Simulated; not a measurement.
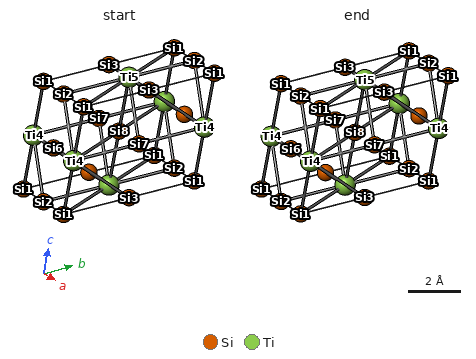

The structure of solid TiSi₃ (set up in Pm-3m) before (left) and after (right) a relaxation, at one scale.

The picture is a ball-and-stick view of the cell of the calculation, seen slightly off an axis.

Case: 6 of 8 Ti sites taken by Si, cell and atoms relaxed.

Computed with an electronic-structure code, DFT r2SCAN, scalar-relativistic, plane waves, PAW.

Input file:
```yaml
crystal:
  lattice:
    - [-3.8871833105, 3.8871833105, 0.0]
    - [-3.8871833105, 0.0, 3.8871833105]
    - [0.0, 3.8871833105, 3.8871833105]
  atoms:
    - { symbol: Si, position: [0.0, 0.0, 0.0] }
    - { symbol: Si, position: [0.5, 0.0, 0.0] }
    - { symbol: Si, position: [0.0, 0.5, 0.0] }
    - { symbol: Ti, position: [0.0, 0.0, 0.5] }
    - { symbol: Ti, position: [0.5, 0.5, 0.0] }
    - { symbol: Si, position: [0.5, 0.0, 0.5] }
    - { symbol: Si, position: [0.0, 0.5, 0.5] }
    - { symbol: Si, position: [0.5, 0.5, 0.5] }
basis:
  ecutwfc: 500
kpoints:
  mp_grid: { grid: [8, 8, 8] }
hamiltonian:
  xc: r2scan
scf:
  occupations: { method: gaussian, width: 0.1 }
output:
  forces: true
  stress: true
  eigenvalues: true
relax:
  adjacent_minimum: "off"
  f_tol: 0.015
  max_steps: 60
  cell: { stress_tol: 0.15 }
```

Run as
```bash
dft run input.yaml --threads 1 --pin off --max-ram 2560MiB --backend cpu --events-out ev --progress --plain --runs-dir out
```

### Describe what moved and what it gained.

Over 2 accepted moves (3 points after the start) the energy falls by 21.5 meV per atom. All forces vanish by symmetry, so only the cell relaxes. Pressure: −6.98 GPa at the start and −0.05 GPa at the end. The SCF was repeated once at an unchanged geometry on a basis and grid sized afresh for the cell, which shifted the energy by 0.2 meV per atom at most. The atoms keep their places relative to the cell (all moves are under 0.005 Å). The drawn cell changes as follows: a = b = c 5.497 → 5.379 Å (−2.1 %); the volume changes by −6.3 %. Near-neighbour distances that change, for instance: Si1–Ti4 2.749 → 2.690 Å. The space group stays Pm-3m (No. 221).

Timing: the r2SCAN cell relaxation behind this (8 atoms in its input) needed 1.8 min of wall time on one thread of AMD EPYC 7R43 (Zen 3), with a peak memory of 0.89 GiB. The host was shared, and the program was a development build.
